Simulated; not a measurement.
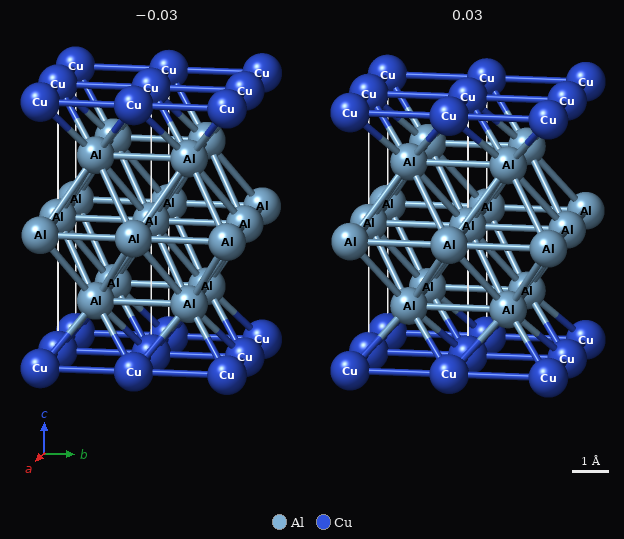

A crystal of Al$_{3}$Cu (set up in P4/mmm), under biaxial strain in the a–b plane (c and atoms relaxed), with energies (extrapolated to zero smearing) counted from the relaxed crystal, which is the row at zero. The picture shows the first and the last member. Style: ball-and-stick. Shown: the cell of the calculation, repeated 2 × 2 × 1 with one cell outlined, slightly off an axis.

Computed with an electronic-structure code: DFT r2SCAN, scalar-relativistic, plane waves, PAW. Settings: plane-wave cutoff 500 eV; k-point mesh 18 × 18 × 8; occupations gaussian; smearing width 0.1 eV; no spin polarisation; force threshold 0.008 eV/Å.

```json
{"strain": "−0.03", "energy (meV/atom)": "22.76", "a (Å)": "2.691", "c (Å)": "7.687"}
{"strain": "−0.02", "energy (meV/atom)": "9.78", "a (Å)": "2.718", "c (Å)": "7.649"}
{"strain": "−0.01", "energy (meV/atom)": "2.18", "a (Å)": "2.746", "c (Å)": "7.618"}
{"strain": "0.0", "energy (meV/atom)": "0.00", "a (Å)": "2.774", "c (Å)": "7.592"}
{"strain": "0.01", "energy (meV/atom)": "?", "a (Å)": "?", "c (Å)": "?"}
{"strain": "0.02", "energy (meV/atom)": "8.73", "a (Å)": "2.829", "c (Å)": "7.502"}
{"strain": "0.03", "energy (meV/atom)": "18.21", "a (Å)": "2.857", "c (Å)": "7.449"}
```

One row is withheld. What does the calculation give there?

Answer. A parabola through three neighbouring rows (0.0, 0.02, 0.03) gives, with Lagrange weights, (0.3333)(0.00) + (1.0000)(8.73) + (−0.3333)(18.21) = 2.66 meV/atom. The calculation gives 2.49 meV/atom (a = 2.802 Å, c = 7.551 Å). The estimate is 0.17 meV/atom too high. From the first member to the last: Al–Al 2.691 → 2.857 Å, Cu–Cu 2.691 → 2.857 Å, Al–Al 2.835 → 2.899 Å.

The whole series:

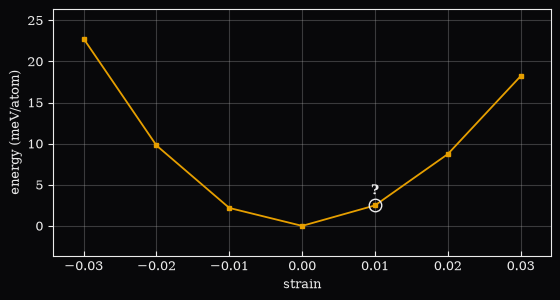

Whether another phase lies lower wasn't checked.

Wall-clock times with 4 atoms in the input, where recorded: r2SCAN single point, 34 s on one thread of Intel Xeon Platinum 8259CL (Skylake/Cascade Lake); r2SCAN cell relaxation (6 runs), 3.9 to 5.5 min each on one thread of Intel Xeon at 2.5 GHz (Skylake/Cascade Lake). Launch command: `dft run input.yaml --threads 1 --pin off --max-ram 2560MiB --backend cpu --events-out ev --progress --plain --runs-dir out`. This isn't a like-for-like benchmark. The hosts were shared, and the program was a development build.
